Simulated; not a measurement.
# Single-point calculation, with input and output: Ba₂PdO₃ (part 1 of 2)

The run: single-point calculation of Ba₂PdO₃ (6 atoms in the cell). Method and program: DFT PBE+U+J, scalar-relativistic, plane waves, PAW, U = 6 eV, J = 0.7 eV on Pd atom 3 d, spin-polarised.

The structure derives from an entry of the Crystallography Open Database. It belongs to a series of runs on one base structure; here: from atoms, default search. Figures and captions count atoms from 1; the log counts them from 0 in places.

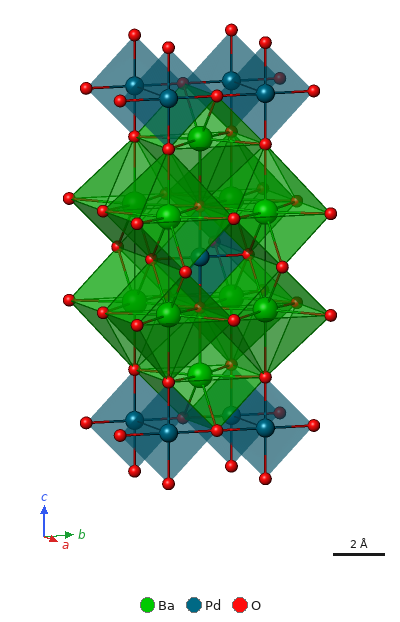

The structure as given in the input (polyhedral view of the cell 2 times as large as that of the calculation, set on its symmetry axes, seen slightly off an axis; polyhedra are completed across the faces of the cell).

## Results in brief

- outcome: converged
- space group (tolerance 0.01 Å): Immm (71)
- electrons treated: 56
- free energy: −20576.7126 eV
- Fermi energy: 10.665 eV
- gap on the k-point mesh: 0.72 eV
- net moment of the cell: 0.00 μB
- integrated absolute moment: 0.00 μB
- pressure: 3.74 GPa
- largest force (length of the vector): 0.908 eV/Å
- hardware: 4 threads of Arm Neoverse V1, 24 GiB of memory available, shared host
- wall time: 34 s (CPU time 2.2 min)
- peak memory: 1.5 GiB

## Remarks

The program warns: starting moments were lost or changed.

## Input file
```yaml
crystal:
  lattice:
    - [-1.9181001, 2.04000011, 6.66750036]
    - [1.9181001, -2.04000011, 6.66750036]
    - [1.9181001, 2.04000011, -6.66750036]
  atoms:
    - { symbol: Ba, position: [0.6461, 0.6461, 0.0] }
    - { symbol: Ba, position: [0.3539, 0.3539, 0.0] }
    - { symbol: Pd, position: [0.0, 0.0, 0.0], spin: 2.0 }
    - { symbol: O, position: [0.5, 0.0, 0.5] }
    - { symbol: O, position: [0.8481, 0.8481, 0.0] }
    - { symbol: O, position: [0.1519, 0.1519, 0.0] }
basis:
  ecutwfc: 420
  ecutrho_ratio: 4
kpoints:
  mp_grid: { grid: [7, 7, 7] }
hamiltonian:
  xc: pbe
  hubbard: { sites: [{ site: 2, l: d, u: 6.0, j: 0.7 }] }
scf:
  occupations: { method: gaussian, width: 0.05 }
output:
  forces: true
  stress: true
  eigenvalues: true
  populations: true
  hubbard: { sites: [{ site: 2, l: d }] }
  write_density: true
  write_potential: true
  elf: true
  volumetric_format: npy
magnetization:
  spin_polarized: true
```

Launch command:
```bash
dft run input.yaml --threads 4 --pin off --max-ram 6144MiB --backend cpu --events-out ev --progress --plain --runs-dir out
```

## Output
```
basis.fft_grid_basis auto: the FFT boxes are laid along the combinations [[1, -1, 0], [0, 1, 0], [0, 1, 1]] of the cell's own vectors, 5.600, 7.232 and 3.836 Å long. The dense box has 40×50×27 points. Along the cell's own vectors, as sized, it would have 50×50×50, 2.31 times as many. Of the 8 symmetry operations that the crystal satisfies within crystal.symmetry.tolerance (time reversal apart; of a slab, those that keep its plane) the dense box along the cell's own vectors carries 8, and the one as laid loses 6 of those. basis.fft_grid_basis: typed keeps the cell's own vectors: state it where this run's energies or levels are differenced outside the engine with another run's, or held beside a run that keeps those vectors. Those combinations have planes normal to reciprocal vector 3, as the cell's own vectors have. Each planar average written beside output.write_density, output.write_potential has a row for each plane of the box: 27. The volumetric files lie along those combinations, not along the cell's own vectors: a cube or XSF file states them, and fields.json those of NumPy files.
Ba: projections on atomic orbitals take those of the free atom [Kr 4d10] 5s2 5p6 6s2, of charge +0.00 (hamiltonian.pseudopotentials.projection_atoms); the dataset's partial waves leave at most 9.7e-6 of an orbital's norm unspanned inside its sphere
Pd: projections on atomic orbitals take those of the free atom [Ar 3d10] 4s2 4p6 4d10, of charge +0.00 (hamiltonian.pseudopotentials.projection_atoms); the dataset's partial waves leave at most 1.0e-5 of an orbital's norm unspanned inside its sphere
O: projections on atomic orbitals take those of the free atom [He] 2s2 2p4, of charge +0.00 (hamiltonian.pseudopotentials.projection_atoms); the dataset's partial waves leave at most 1.9e-8 of an orbital's norm unspanned inside its sphere
Engine: dft, aarch64-unknown-linux-gnu
Pseudopotentials: kind: paw
Pseudopotential: Ba, paw, valence charge 10, recommended cutoff 420 eV (normal), Ba.paw
Pseudopotential: Pd, paw, valence charge 18, recommended cutoff 420 eV (normal), Pd.paw
Pseudopotential: O, paw, valence charge 6, recommended cutoff 420 eV (normal), O.paw
Functional definition: PBE
  parameter kappa = 0.804
  parameter beta = 0.06672455060314922
  exchange = pbe_x(kappa = kappa, mu = beta*pi^2/3)
  correlation = pbe_c(beta = beta)
Crystal: 6 atoms, lattice volume = 104.358 Å³
Basis set: ecut = 420 eV, 2043 PW (Γ), FFT grids on a1−a2, a2, a2+a3, exchange–correlation on 80×100×54 points (8 copies of the dense FFT grid, shifted against one another)
Bands: 35, of which v1, the nominal top of the filled ones, is band 28 counted from 1 (27 counted from 0)
Symmetry: 8 space group operations
Space group: Immm (ITA 71), of the structure as read, at distance tolerance 4.7e-5 Å
Magnetic group: BNS 71.533 (UNI 631), of the structure as read, at distance tolerance 4.7e-5 Å
k-points: 64 of 343
Non-local potential: Ba, projectors of the file, l = 0: 3, l = 1: 2, l = 2: 2, l = 3: 2
Non-local potential: Pd, projectors of the file, l = 0: 2, l = 1: 2, l = 2: 2, l = 3: 1
Non-local potential: O, projectors of the file, l = 0: 2, l = 1: 2, l = 2: 1
PAW form: soft (Blöchl's): semilocal exchange-correlation on the pseudo side does not see the compensation charge
PAW one-centre angular grid: Ba, 194 points (default); XC on 64 Gauss nodes
PAW one-centre angular grid: Pd, 590 points (default); XC on 64 Gauss nodes
PAW one-centre angular grid: O, 110 points (default); XC on 64 Gauss nodes
Initial density: superposition of atomic densities (chi_scale 0.1, normalization cell, long waves kept (reshape's long-wave potential 0.16 eV rms))
Starting moments: Σ|m| = 2 μB on 1 of 6 sites
Initial wavefunctions: pseudopotential atomic-orbital guess
Functional: x = pbe(κ = 0.804, μ = 0.2195149727645171), c = pbe(β = 0.06672455060314922)
SCF iter   1: F=—  HF=-20591.321776 eV  |F-HF|=—  |Δ(HF+E_count)|=         —  Δρ=1.34e-1 (↑1.34e-1 ↓1.24e-1)  dr2=1.84e2  dr2_m=2.21e-1  M=2.211 μB ∫|m|=2.478 μB  β_m=0.30  ethr=3.10e-3  ⟨swp⟩=10.9  Hψ=25514  notcnv=0
preconditioner: auto → Kerker (q_TF=auto, 2.459 Å⁻¹)  [metal: Δε(μ)=0.006 eV  Ē_g=11.032 eV  σ=0.050 eV  W_gap=0.07  n_scr=32 (ndim 8)  ℏωp=24.1 eV  f_vac=0.000  D(μ)=5.17/eV (n_scr^D=50)]
spin=Collinear: Kerker preconditioning applied to the charge; magnetization (m = ρ↑ − ρ↓) channel mixes plain (no charge-response kernel on spin).
SCF iter   2: F=—  HF=-20576.953451 eV  |F-HF|=—  |Δ(HF+E_count)|=    1.44e1  Δρ=5.36e-2 (↑4.86e-2 ↓5.36e-2)  dr2=7.90e0  dr2_m=1.41e0  M=0.332 μB ∫|m|=0.804 μB  β_m=0.30  ethr=3.10e-3  ⟨swp⟩=5.4  Hψ=14175  notcnv=0  defer=241
SCF iter   3: F=—  HF=-20576.786504 eV  |F-HF|=—  |Δ(HF+E_count)|=   1.67e-1  Δρ=4.01e-2 (↑3.52e-2 ↓4.01e-2)  dr2=3.90e0  dr2_m=8.73e-1  M=0.285 μB ∫|m|=0.623 μB  β_m=0.30  ethr=3.10e-3  ⟨swp⟩=4.4  Hψ=9777  notcnv=0  defer=265
SCF iter   4: F=—  HF=-20576.427143 eV  |F-HF|=—  |Δ(HF+E_count)|=   3.59e-1  Δρ=2.74e-2 (↑2.69e-2 ↓2.74e-2)  dr2=1.12e0  dr2_m=6.06e-1  M=0.127 μB ∫|m|=0.450 μB  β_m=0.30  ethr=3.10e-3  ⟨swp⟩=4.9  Hψ=8784  notcnv=0  defer=270
SCF iter   5: F=—  HF=-20576.419024 eV  |F-HF|=—  |Δ(HF+E_count)|=   8.12e-3  Δρ=2.09e-2 (↑2.09e-2 ↓2.05e-2)  dr2=1.92e-1  dr2_m=3.66e-1  M=0.065 μB ∫|m|=0.357 μB  β_m=0.30  ethr=2.00e-3  ⟨swp⟩=4.6  Hψ=9535  notcnv=0  defer=273
SCF iter   6: F=—  HF=-20576.542357 eV  |F-HF|=—  |Δ(HF+E_count)|=   1.23e-1  Δρ=1.56e-2 (↑1.56e-2 ↓1.54e-2)  dr2=8.52e-2  dr2_m=2.18e-1  M=0.011 μB ∫|m|=0.299 μB  β_m=0.30  ethr=3.43e-4  ⟨swp⟩=3.5  Hψ=6417  notcnv=0  defer=273
SCF iter   7: F=—  HF=-20576.608669 eV  |F-HF|=—  |Δ(HF+E_count)|=   6.63e-2  Δρ=1.19e-2 (↑1.19e-2 ↓1.11e-2)  dr2=1.99e-2  dr2_m=1.23e-1  M=0.000 μB ∫|m|=0.255 μB  β_m=0.30  ethr=1.52e-4  ⟨swp⟩=4.5  Hψ=9561  notcnv=0  defer=274
Mixer restart at iter 7: flushing history
spin-set hold released at iteration 7 (site moments contracting): the magnetisation degrees of freedom join the quasi-Newton model from the next iteration; the mixer history was flushed
SCF iter   8: F=—  HF=-20576.653811 eV  |F-HF|=—  |Δ(HF+E_count)|=   4.51e-2  Δρ=9.01e-3 (↑9.01e-3 ↓8.19e-3)  dr2=1.63e-2  dr2_m=6.86e-2  M=0.000 μB ∫|m|=0.220 μB  β_m=0.65  ethr=3.56e-5  ⟨swp⟩=1.1  Hψ=4665  notcnv=0  defer=274
SCF iter   9: F=—  HF=-20576.709238 eV  |F-HF|=—  |Δ(HF+E_count)|=   5.54e-2  Δρ=1.72e-3 (↑9.80e-4 ↓1.72e-3)  dr2=6.36e-3  dr2_m=1.20e-3  M=0.000 μB ∫|m|=0.097 μB  β_m=0.76  ethr=2.91e-5  ⟨swp⟩=2.5  Hψ=7178  notcnv=0  defer=278
SCF iter  10: F=—  HF=-20576.711141 eV  |F-HF|=—  |Δ(HF+E_count)|=   1.90e-3  Δρ=1.16e-3 (↑1.16e-3 ↓6.77e-4)  dr2=3.71e-3  dr2_m=5.85e-4  M=0.000 μB ∫|m|=0.067 μB  β_m=0.88  ethr=1.13e-5  ⟨swp⟩=2.3  Hψ=7679  notcnv=0  defer=276
SCF iter  11: F=—  HF=-20576.712627 eV  |F-HF|=—  |Δ(HF+E_count)|=   1.49e-3  Δρ=3.45e-4 (↑1.99e-4 ↓3.45e-4)  dr2=3.44e-4  dr2_m=1.93e-5  M=0.000 μB ∫|m|=0.009 μB  β_m=0.94  ethr=6.63e-6  ⟨swp⟩=2.0  Hψ=7451  notcnv=0  defer=276
SCF iter  12: F=—  HF=-20576.712604 eV  |F-HF|=—  |Δ(HF+E_count)|=   2.26e-5  Δρ=1.33e-4 (↑1.33e-4 ↓1.22e-4)  dr2=7.99e-5  dr2_m=3.91e-6  M=0.000 μB ∫|m|=0.003 μB  β_m=0.96  ethr=6.14e-7  ⟨swp⟩=2.1  Hψ=7601  notcnv=0  defer=276
SCF iter  13: F=—  HF=-20576.712605 eV  |F-HF|=—  |Δ(HF+E_count)|=   1.16e-6  Δρ=1.05e-4 (↑1.03e-4 ↓1.05e-4)  dr2=3.42e-5  dr2_m=1.81e-6  M=0.000 μB ∫|m|=0.003 μB  β_m=0.90  ethr=1.43e-7  ⟨swp⟩=2.0  Hψ=7272  notcnv=0  defer=276
SCF iter  14: F=—  HF=-20576.712603 eV  |F-HF|=—  |Δ(HF+E_count)|=   2.58e-6  Δρ=4.09e-5 (↑4.09e-5 ↓4.05e-5)  dr2=5.89e-6  dr2_m=6.49e-7  M=0.000 μB ∫|m|=0.002 μB  β_m=0.95  ethr=6.10e-8  ⟨swp⟩=2.0  Hψ=6387  notcnv=0  defer=276
SCF iter  15: F=—  HF=-20576.712604 eV  |F-HF|=—  |Δ(HF+E_count)|=   9.27e-7  Δρ=1.45e-5 (↑1.45e-5 ↓1.07e-5)  dr2=5.82e-7  dr2_m=9.78e-8  M=0.000 μB ∫|m|=0.001 μB  β_m=0.98  ethr=1.05e-8  ⟨swp⟩=2.1  Hψ=7284  notcnv=0  defer=276
iter 16 did not close the SCF: its close was put off for a magnetic moment that had not settled (scf_convergence_deferred on its scf_iter line)
SCF iter  16: F=-20576.712604 eV  HF=-20576.712604 eV  |F-HF|=7.10e-9  |Δ(HF+E_count)|=   2.13e-7  Δρ=2.53e-6 (↑2.25e-6 ↓2.53e-6)  dr2=2.77e-8  dr2_m=3.36e-9  M=0.000 μB ∫|m|=0.000 μB  β_m=0.99  ethr=1.79e-10  ⟨swp⟩=18.6  Hψ=42447  notcnv=0
iter 17 did not close the SCF: its close was put off for a magnetic moment that had not settled (scf_convergence_deferred on its scf_iter line)
SCF iter  17: F=-20576.712604 eV  HF=-20576.712604 eV  |F-HF|=6.98e-10  |Δ(HF+E_count)|=   9.00e-9  Δρ=9.20e-7 (↑3.96e-7 ↓9.20e-7)  dr2=2.02e-9  dr2_m=1.80e-10  M=0.000 μB ∫|m|=0.000 μB  β_m=0.99  ethr=4.94e-11  ⟨swp⟩=6.2  Hψ=26492  notcnv=0
iter 18 did not close the SCF: its close was put off for a magnetic moment that had not settled (scf_convergence_deferred on its scf_iter line)
SCF iter  18: F=-20576.712604 eV  HF=-20576.712604 eV  |F-HF|=2.76e-10  |Δ(HF+E_count)|=  5.49e-10  Δρ=5.42e-7 (↑5.42e-7 ↓3.21e-7)  dr2=5.30e-10  dr2_m=5.78e-11  M=0.000 μB ∫|m|=0.000 μB  β_m=0.95  ethr=3.60e-12  ⟨swp⟩=5.4  Hψ=23764  notcnv=0
SCF iter  19: F=-20576.712604 eV  HF=-20576.712604 eV  |F-HF|=4.73e-11  |Δ(HF+E_count)|=  3.27e-11  Δρ=1.93e-7 (↑1.78e-7 ↓1.93e-7)  dr2=2.52e-11  dr2_m=2.95e-11  M=0.000 μB ∫|m|=0.000 μB  ethr=1.00e-12  ⟨swp⟩=5.6  Hψ=22862  notcnv=0
SCF 1 converged in 19 iterations: F = -20576.712604 eV  dr2 = 2.52e-11
  greatest PAW one-centre occupation: 0.999 electrons in one spin orbital (limit 2), on the Pd atom at site 2 (counted from 0), in its partial waves of l = 0
Symmetry: 4 space group operations
k-points: 100 of 343
Initial density: read from a saved state, or passed on in memory by an earlier SCF of this step, an earlier step, the calling program or the single point that the run made first
Starting moments: Σ|m| = 2 μB on 1 of 6 sites; this step starts from the density that it was given
Initial wavefunctions: those read from a saved state, or passed on in memory by an earlier step or the calling program
iter 1 solved again at ethr=1.00e-12 eV; its pass at ethr=1.79e-6 eV (dr2=2.52e-11 eV) is discarded
```
